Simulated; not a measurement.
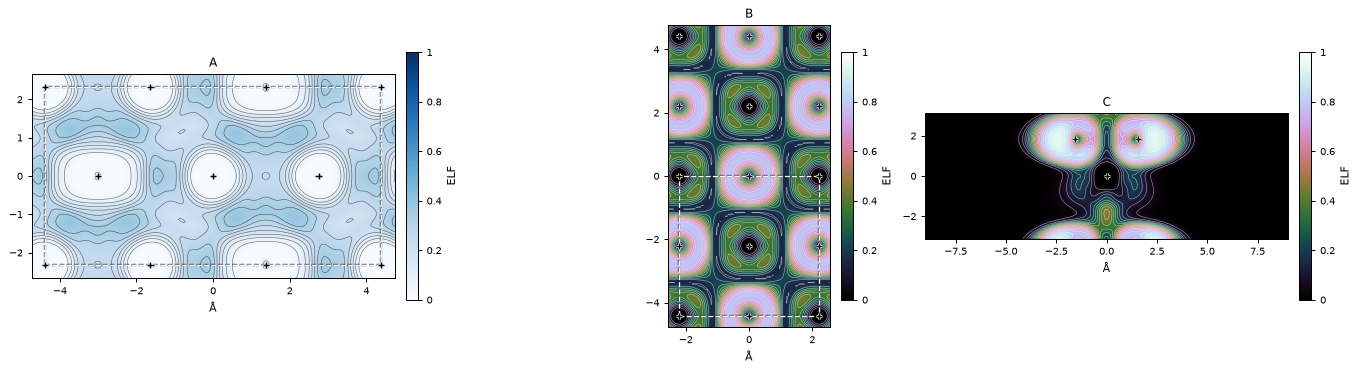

The ELF of 3 systems, each on a plane through atoms (crosses mark nuclei in the plane).

Computed with Kohn-Sham DFT of a periodic cell, PBEsol, all-electron PAW datasets made for the crystal.

System 1: TiPd2, the (110) plane of the conventional cell. Space group I4/mmm; a cell that goes back to a database of computed crystals (as listed there, or changed since), not necessarily the ambient phase; computed pressure about −8 GPa in this cell.

```cif
data_structure
_symmetry_space_group_name_H-M 'P 1'
_symmetry_Int_Tables_number 1
_cell_length_a 3.2748
_cell_length_b 3.2748
_cell_length_c 8.7765
_cell_angle_alpha 90.000
_cell_angle_beta 90.000
_cell_angle_gamma 90.000
_cell_volume 94.12
loop_
_atom_site_label
_atom_site_type_symbol
_atom_site_fract_x
_atom_site_fract_y
_atom_site_fract_z
_atom_site_occupancy
Pd1 Pd 0.00000 0.00000 0.34314 1
Pd2 Pd 0.50000 0.50000 0.84314 1
Pd3 Pd 0.00000 0.00000 0.65686 1
Pd4 Pd 0.50000 0.50000 0.15687 1
Ti1 Ti 0.00000 0.00000 0.00000 1
Ti2 Ti 0.50000 0.50000 0.50000 1
```

System 2: MoS2, the (110) plane of the conventional cell. Space group P-6m2; a cell that goes back to a database of computed crystals (as listed there, or changed since), not necessarily the ambient phase.

```
Mo S
1.0
     3.18413    0.00000    0.00000
    -1.59206    2.75753    0.00000
     0.00000    0.00000   17.33460
Mo S
1 2
Direct
  0.00000 0.00000 0.00000
  0.33333 0.66667 0.91051
  0.33333 0.66667 0.08949
```

System 3: TaN, the (010) plane of the conventional cell. Space group Fm-3m; a cell that goes back to a database of computed crystals (as listed there, or changed since), not necessarily the ambient phase; computed pressure about −11 GPa in this cell.

**Which map belongs to which system?**

Panel A is system 1, TiPd2: the plane holds Pd and Ti. Ti–Pd (2.69 Å): the ELF is about 0.40 at the midpoint. Panel B is system 3, TaN: the plane holds Ta and N. Ta–N (2.21 Å): the ELF peaks at about 0.80 in the valence shell of N, 0.6 Å from its nucleus, and is about 0.15 at the midpoint: no localised pair shows between them. Panel C is system 2, MoS2: the plane holds Mo and S. Mo–S (2.41 Å): the ELF peaks at about 0.85 in the valence shell of S, 0.8 Å from its nucleus, and is about 0.60 at the midpoint.

Run times: 3 timed runs behind this (inputs of 2 to 3 atoms) took 8.7 s to 1.8 min of wall time each, on 1 to 2 threads of various Arm Neoverse and Intel Xeon processors. Launch command of the longest: `dft run input.yaml --threads 2 --pin off --max-ram 8192MiB --backend cpu --events-out ev --progress --plain --runs-dir out`. The hosts were shared, and the program was a development build.
